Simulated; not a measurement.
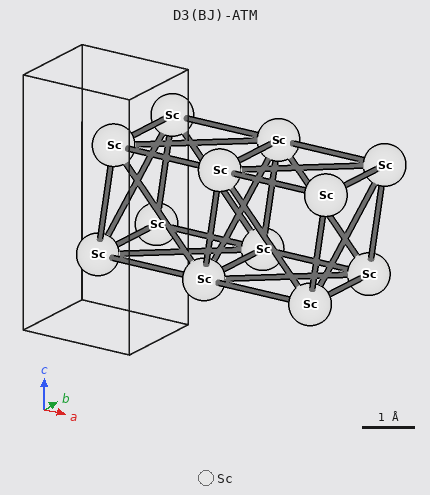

Solid Sc (set up in P6_3/mmc), relaxed (cell and atoms) with several dispersion corrections. The picture shows the result with D3(BJ)-ATM. A ball-and-stick model of the cell of the calculation, repeated 3 × 2 × 1 with one cell outlined, seen slightly off an axis.

Computed with an electronic-structure code: PBE, built-in PAW. Settings: plane-wave cutoff 420 eV; k-point mesh 9 × 9 × 5; occupations fermi-dirac; smearing width 0.05 eV; no spin polarisation; cell and atoms relaxed; force threshold 0.01 eV/Å.

```csv
dispersion correction,volume (Å³/atom),a (Å),c (Å)
D3(BJ)-ATM,23.644,3.274,5.095
D3(BJ),23.496,3.267,5.084
none,24.677,3.319,5.173
D4,?,?,?
```

### Estimate the missing row from the others, and compare with the calculation.

With D4 the volume falls between D3(BJ)-ATM (23.644) and none (24.677). The calculation gives 23.909 Å³/atom (a = 3.285 Å, c = 5.115 Å). In order of volume: D3(BJ) < D3(BJ)-ATM < D4 < none; the spread is 5.0 %.

Whether another phase lies lower wasn't checked.

Time and hardware: 4 timed runs behind this (inputs of 2 atoms) needed 3.5 to 5.5 s of wall time each, on 2 threads of AMD EPYC 7R43 (Zen 3). Among them: PBE cell relaxation, 3.5 s; PBE+D3(BJ) cell relaxation, 5.5 s. Each time covers all that its run computed. The hosts were shared, so the times are rough. The program was a development build.
